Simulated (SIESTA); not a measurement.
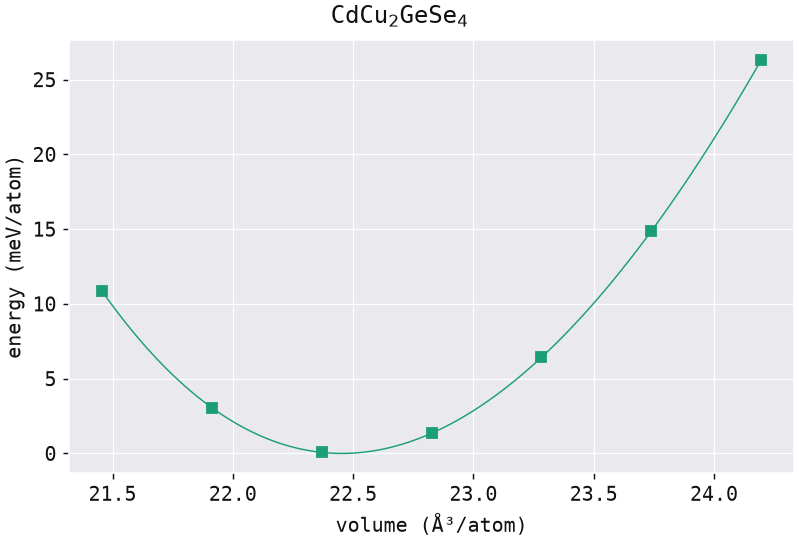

The figure shows the energy against volume for CdCu₂GeSe₄, space group I-42m (No. 121).

Starting cell:
```
CELL_PARAMETERS angstrom
-2.87410 2.87410 5.52665
2.87410 -2.87410 5.52665
2.87410 2.87410 -5.52665
ATOMIC_POSITIONS crystal
Cd 0.00000 0.00000 0.00000
Se 0.13680 0.59580 0.00000
Se 0.86320 0.86320 0.45900
Se 0.59580 0.13680 0.00000
Se 0.40420 0.40420 0.54100
Ge 0.50000 0.50000 0.00000
Cu 0.75000 0.25000 0.50000
Cu 0.25000 0.75000 0.50000
```

Method: DFT in numerical atomic orbitals with pseudopotentials, no spin polarisation; energies at scaled volumes of the given cell, shape and fractions fixed, counted from the fit's minimum, third-order Birch-Murnaghan fit (SIESTA 5.4.2). Level: LDA.

k mesh 5×5×5; occupations Fermi–Dirac; smearing width 0.05 eV; potentials PseudoDojo 0.4 standard, converted to PSML, two zetas on semicore shells; program settings basis DZP, mesh cutoff 800 Ry.

This calculation gives: equilibrium volume 22.45 Å³/atom and bulk modulus 72.0 GPa.

Now the level changes from LDA to PBEsol. Predict the effect.

The equilibrium volume rises from 22.45 to 23.19 Å³/atom (+3.3 %) and the bulk modulus falls from 72.0 to 65.0 GPa (−10 %).

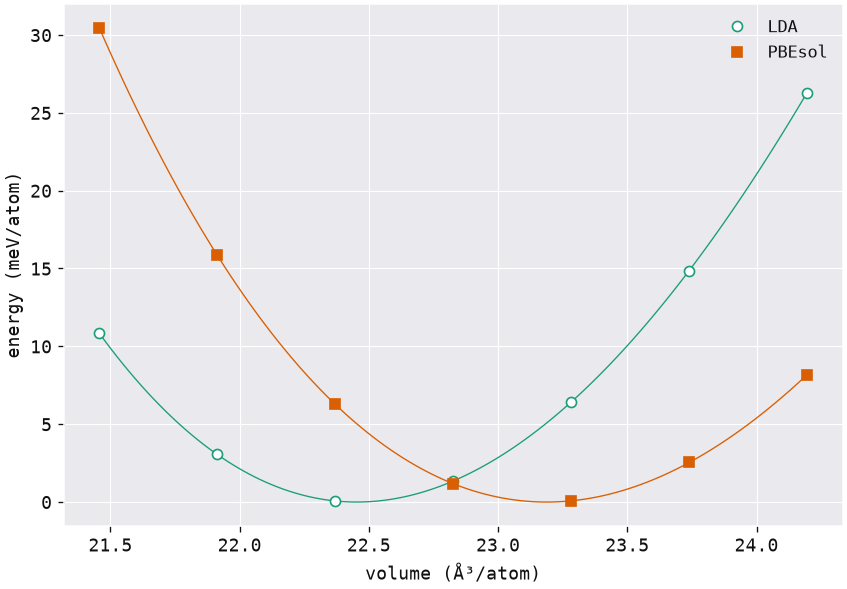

The two results together.

For both, limits of the calculation: mulliken charges of long orbitals; short basis over semicore shells; the atomic fractions, and in a volume scan the shape, are frozen while scaling, which makes layered, chain and framework solids too stiff.

V0 and the bulk modulus come from third-order Birch–Murnaghan fits.

Wall-clock times with 8 atoms in the input: LDA single point (7 runs), 3.1 to 3.3 min each; PBEsol single point (7 runs), 3.3 to 3.5 min each; LDA equation of state, 22 min; PBEsol equation of state, 24 min. They ran on one thread of Arm Neoverse V1. The times give a sense of scale, and aren't a controlled comparison. The hosts were shared with other jobs, which can slow a run.
